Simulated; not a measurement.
The calculation's input:

```
crystal:
  lattice:
    - [-2.064795, 2.064795, 4.358979]
    - [2.064795, -2.064795, 4.358979]
    - [2.064795, 2.064795, -4.358979]
  atoms:
    - { symbol: Li, position: [0.5, 0.5, 0.0] }
    - { symbol: Li, position: [0.2371578029, 0.7371578029, 0.4743156059] }
    - { symbol: Li, position: [0.75, 0.25, 0.5] }
    - { symbol: Ta, position: [0.0, 0.0, 0.0] }
    - { symbol: O, position: [0.0, 0.5, 0.5] }
    - { symbol: O, position: [0.777859, 0.777859, 0.0] }
    - { symbol: O, position: [0.5, 0.0, 0.5] }
    - { symbol: O, position: [0.222141, 0.222141, 0.0] }
basis:
  ecutwfc: 420
kpoints:
  mp_grid: { grid: [10, 10, 10] }
hamiltonian:
  xc: pbesol
scf:
  occupations: { method: gaussian, width: 0.05 }
output:
  forces: true
  stress: true
  eigenvalues: true
  write_density: true
  write_potential: true
  elf: true
  volumetric_format: npy
```

Launched as:

```sh
dft run input.yaml --threads 2 --pin off --max-ram 5120MiB --backend cpu --events-out ev --progress --plain --runs-dir out
```

Below, planes, directions and counts refer to the conventional cell (a = 5.84 Å, b = 5.84 Å, c = 5.25 Å, α = 90.00°, β = 123.82°, γ = 90.00°).

Space group C2; a structure from a database of computed crystals, not necessarily the ambient phase; changed on purpose from its base cell (atom 2 (Li) moved +0.075 A towards its neighbour atom 3 (Li) at 2.920 A); not relaxed (largest force 0.4 eV/Å); computed pressure about −6 GPa in this cell.

The calculation used an electronic-structure code, DFT PBEsol, scalar-relativistic, plane waves, PAW.

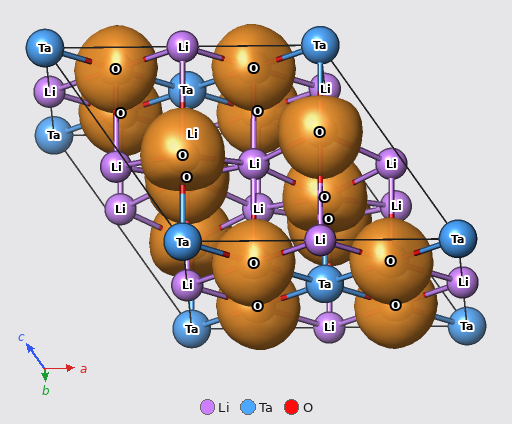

Li$_{3}$TaO$_{4}$. Isosurface of the ELF at 0.7 (orange), seen at an oblique angle. Only the valence region is drawn (cores and ρ < 0.01 e/Å³ removed). Sticks mark near contacts.

Question: Describe the localisation domains.

Answer: The surface consists of eight regions wrapped around O (the valence shell of each), counted in one cell of 16 atoms. Any copies at cell faces, edges or corners count once. Along the contacts the grid gives the following. Ta–O (1.94 Å): the ELF peaks at about 0.80 in the valence shell of O, 0.6 Å from its nucleus, and drops to about 0.25 between the two atoms (no localised pair shows between them). Li–O (2.03 Å): the ELF peaks at about 0.80 in the valence shell of O, 0.6 Å from its nucleus, and falls to about 0.05 next to Li; a closed-shell, largely ionic contact.

The PBEsol single point behind this (8 atoms in its input) needed 19 s of wall time on 2 threads of Intel Xeon 6975P-C (Granite Rapids), with a peak memory of 0.76 GiB. The host was shared, and the program was a development build.
